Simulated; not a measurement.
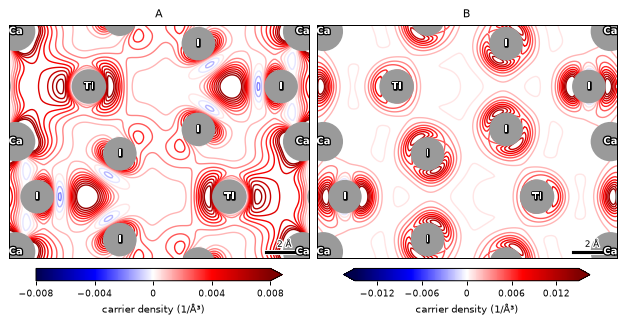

CaTlI₃, doped once with holes and once with electrons (0.5 e in the calculation's cell of 10 atoms, uniform background, atoms fixed). Each panel shows the carrier's density (positive where it sits) on the (100) plane of the conventional cell; grey discs cover the cores. Cores are masked to 1.0 Å (Ca), 0.9 Å (Tl) and 0.9 Å (I).

Space group Cmcm. The cell comes from a database of computed structures, not from a measurement.

Method: DFT PBE, scalar-relativistic, plane waves, PAW.

Which panel shows the hole and which the electron?

Answer. A is the electron: outside the cores it is densest 1.3 Å from a thallium nucleus; it divides as I about 60 %, Tl about 30 % and Ca about 10 %. B is the hole: outside the cores it is densest 1.0 Å from an iodine nucleus; it divides as I about 80 %, Tl about 15 % and Ca little. Shares are sums over atomic cells sized by the Bader volumes, which fill 10 % (Ca), 15 % (Tl) and 75 % (I) of the cell, so only an excess over these marks a preference; they are shares of the net change, screening included, and the band-edge orbitals themselves can be more concentrated.

Run times: 3 timed runs behind this (inputs of 10 atoms) took 71 to 80 s of wall time each, on 2 threads of Intel Xeon Platinum 8259CL (Skylake/Cascade Lake). Launch command: `dft run input.yaml --threads 2 --pin off --max-ram 4096MiB --backend cpu --events-out ev --progress --plain --runs-dir out`. The hosts were shared, and the program was a development build.
